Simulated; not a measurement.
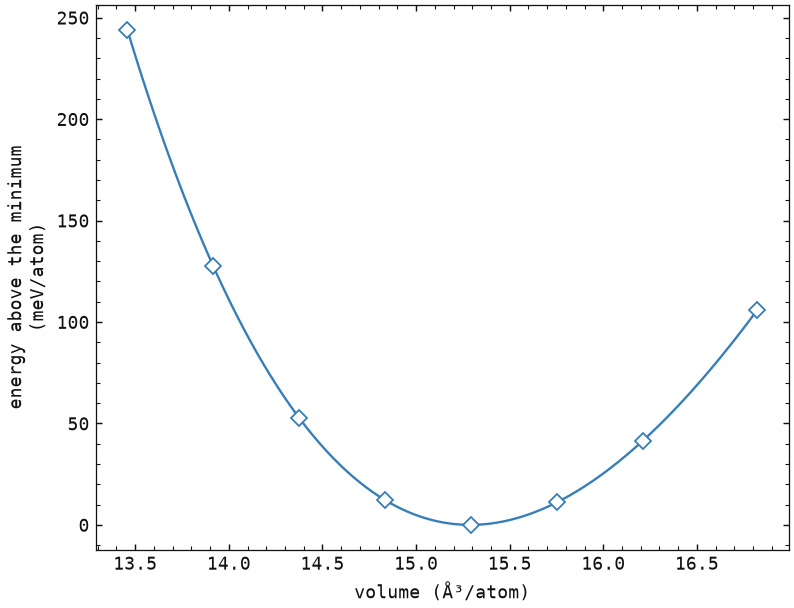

The figure shows the energy above the minimum against volume for Pt, space group Fm-3m (No. 225).

Structure:
```xyz
1
Lattice="0.0000 1.9701 1.9701 1.9701 0.0000 1.9701 1.9701 1.9701 0.0000" Properties=species:S:1:pos:R:3 pbc="T T T"
Pt    0.0000    0.0000    0.0000
```

Calculation: third-order Birch-Murnaghan fit to density functional energies at scaled volumes of the given relaxed cell, shape and atoms relaxed at each volume (as far as symmetry leaves them free); energies count from the fitted minimum; plane waves with PAW datasets, Γ-centred k mesh. Level: r2SCAN, no spin polarisation.

```json
{"setting": "wave cutoff", "value": "500 eV"}
{"setting": "k mesh", "value": "18×18×18"}
{"setting": "occupations", "value": "Gaussian"}
{"setting": "smearing width", "value": "0.1 eV"}
```

From this curve and the settings, what does the calculation give for the pressure at the same points?

The pressure falls from 48.93 GPa at volume 13.458 Å³/atom to −19.85 GPa at 16.822 Å³/atom, and changes sign near 15.29 Å³/atom.

```csv
volume (Å³/atom),pressure (GPa)
13.458,48.93
13.917,33.02
14.375,19.86
14.834,8.98
15.293,0.00
15.752,-7.40
16.211,-13.45
16.822,-19.85
```

Wall time of the runs, where recorded: r2SCAN single point (7 runs), 3.9 to 5.2 s each; r2SCAN cell relaxation, 25 s. They ran on one thread of Arm Neoverse V2 or Intel Xeon Platinum 8259CL (Skylake/Cascade Lake). This isn't a like-for-like benchmark. The hosts were shared, so the times are rough. The program was a development build.
